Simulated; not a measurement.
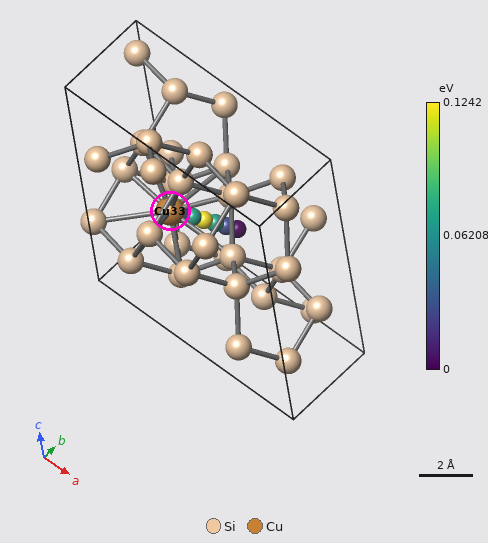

A nudged-elastic-band calculation for a defect cell of composition CuSi₃₂ (33 atoms in the cell). Images are numbered from 0 (start) to 6 (end). The start is drawn whole; smaller spheres mark the moving atoms (Cu) in the later images, joined by lines and coloured by the energy of the image relative to the start. A ball-and-stick model of the reduced simulation cell (origin moved), seen slightly off an axis. The moving atom is ringed, with any periodic copies. Lengths and directions refer to the drawn axes. Bonds to atoms that aren't drawn are left out.

Method: DFT PBE, scalar-relativistic, plane waves, PAW. Run with plane-wave cutoff 420 eV; k-point mesh 2 × 2 × 2; Gaussian smearing 0.02 eV; 5 movable images; climbing image.

Describe the path and its energy.

The Cu atom travels furthest, 3.21 Å from end to end, along [1 1 0], on a straight line. At the highest image its nearest neighbour (Si) is 2.35 Å away, against 2.54 Å at the start, and the surrounding atoms stand up to 0.09 Å off the mean of their end positions. The two ends have the same energy, and the highest point, image 3, lies 0.124 eV above the start. The band is converged.

Cost: 81 s on 4 threads of AMD EPYC 9R45 96-Core Processor (Zen 5), on a shared host, peak memory 3.2 GiB.
